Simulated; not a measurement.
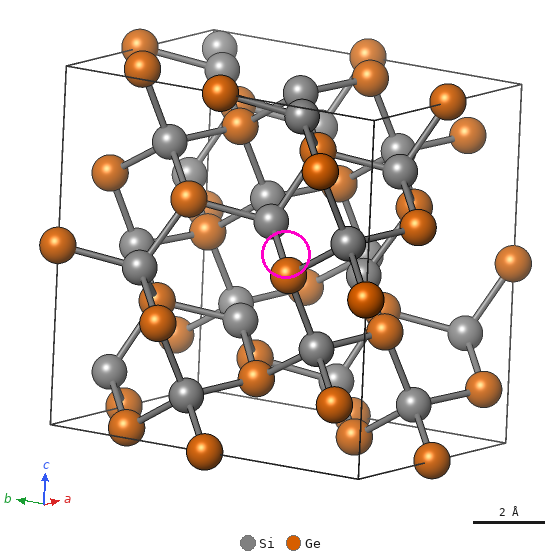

View from a general direction, drawn as a ball-and-stick model. The supercell is drawn as a box. The host is SiGe, in a cell of 48 sites, and the cell carries a charge of +2. A ring marks the defect's site.

**What kind of defect was put in?**

A germanium vacancy. Around the empty site lie four Si at about 2.3 to 2.4 Å.

The atoms were relaxed in the host's cell with DFT PBE, scalar-relativistic, plane waves, PAW.

Run time: the PBE relaxation behind this (47 atoms in its input) needed 3.1 min of wall time on 4 threads of Arm Neoverse V2, with a peak memory of 2.6 GiB. The machine was shared, and the program was a development build.
